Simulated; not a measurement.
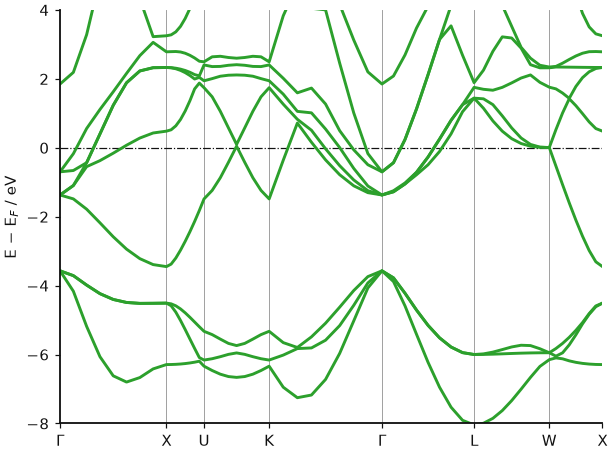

Band structure. Energies are counted from the Fermi level. The path runs straight from each named point to the next.

Q: Which Bravais lattice do the labels of the path belong to?

A: A face-centred cubic lattice: the path Γ–X–U–K–Γ–L–W–X runs through the special points of its Brillouin zone.

System: ZrS, space group Fm-3m (No. 225), 2 atoms in the cell.

```xyz
2
Lattice="0.0000 2.6235 2.6235 2.6235 0.0000 2.6235 2.6235 2.6235 0.0000" Properties=species:S:1:pos:R:3 pbc="T T T"
Zr    0.0000    0.0000    0.0000
S     2.6235    2.6235    2.6235
```

Computed with an electronic-structure code: DFT, PBE, PAW with the program's default frozen-core files, scalar-relativistic, no spin polarisation, 11×11×11 k mesh, 420 eV cutoff, Fermi-Dirac smearing of 0.05 eV.

Q: Is there a gap at the Fermi level?

A: A metal: 5 bands cross the Fermi level along this path.

Q: Which levels at Γ lie nearest to the Fermi level?

A: At Γ the nearest levels lie 0.70 eV below and 1.85 eV above the Fermi level.

The run behind this (2 atoms in its input) took 14 s of wall time on one thread (processor not recorded). The program was a development build.
